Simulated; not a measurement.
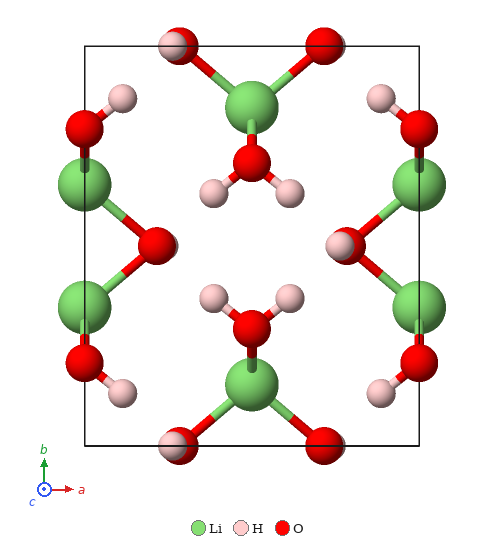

A ball-and-stick rendering, viewed along the c axis. The edges of the conventional unit cell are marked.

Size of the cell: a = 7.36 Å, b = 8.25 Å, c = 3.16 Å, α = 90.00°, β = 110.30°, γ = 90.00°.

Bonds shown: H–O up to 1.27 Å, Li–O up to 2.47 Å (cut-off distances).

The composition is LiH₃O₂.

Question: To which lattice type does it belong?

Answer: Base-centred monoclinic.

Question: What is the coordination of Li?

Answer: Each Li has four O in a distorted tetrahedral arrangement at about 2.0 Å.

Question: Which atoms are bonded to H?

Answer: Each H has one O at about 1.0 Å.

Question: What is the topology of the bonding, in broad terms?

Answer: The bonds build LiH3O2 chains along [001].

The model was built from a structure based on an entry of the Crystallography Open Database. The geometry comes from a coarse first relaxation with DFT PBE+D3(BJ), scalar-relativistic, plane waves, PAW.

Time and hardware: the PBE+D3(BJ) cell relaxation behind this (12 atoms in its input) took 18 s on 2 threads of AMD EPYC 7B13 (Zen 3), with a peak memory of 0.46 GiB. The host was shared, so the time is rough. The program was a development build.
